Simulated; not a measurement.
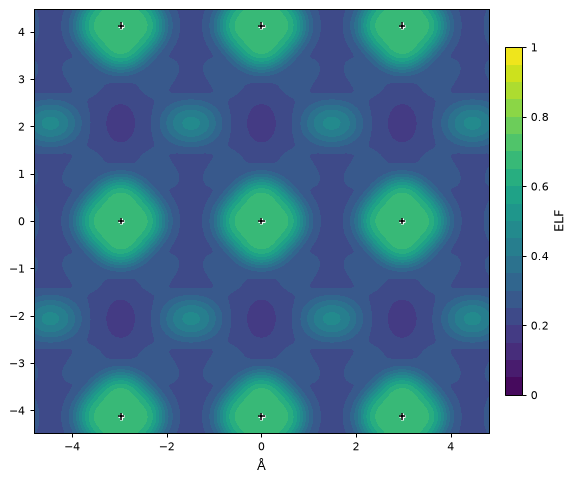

The electron localisation function on a plane through atoms (crosses mark nuclei in the plane).

The calculation used DFT PBEsol, scalar-relativistic, plane waves, PAW.

Candidates:
A. Pt, a = 2.97 Å, b = 2.97 Å, c = 4.13 Å, α = 90.00°, β = 90.00°, γ = 120.00°. Space group P6₃/mmc; a cell that goes back to a database of computed crystals (as listed there, or changed since), not necessarily the ambient phase; computed pressure about −5 GPa in this cell.
B. Mo, a = 3.14 Å, b = 3.14 Å, c = 3.14 Å, α = 90.00°, β = 90.00°, γ = 90.00°. Space group Im-3m; computed pressure about −3 GPa in this cell; computed without spin polarisation.
C. Hf₂S, a = 3.35 Å, b = 3.35 Å, c = 11.66 Å, α = 90.00°, β = 90.00°, γ = 120.00°. Space group P6₃/mmc; a cell that goes back to a database of computed crystals (as listed there, or changed since), not necessarily the ambient phase.

### Which candidate gave the map?

Candidate A: Pt on the (100) plane of the conventional cell, which holds Pt. Pt–Pt (2.97 Å): the ELF is about 0.25 at the midpoint; no localised pair shows between them.

Time and hardware: 3 timed runs behind this (PBEsol single point) took 4.5 to 43 s of wall time each, on one thread of Arm Neoverse V1 or Intel Xeon at 2.5 GHz (Skylake/Cascade Lake). The hosts were shared with other jobs. The program was a development build.
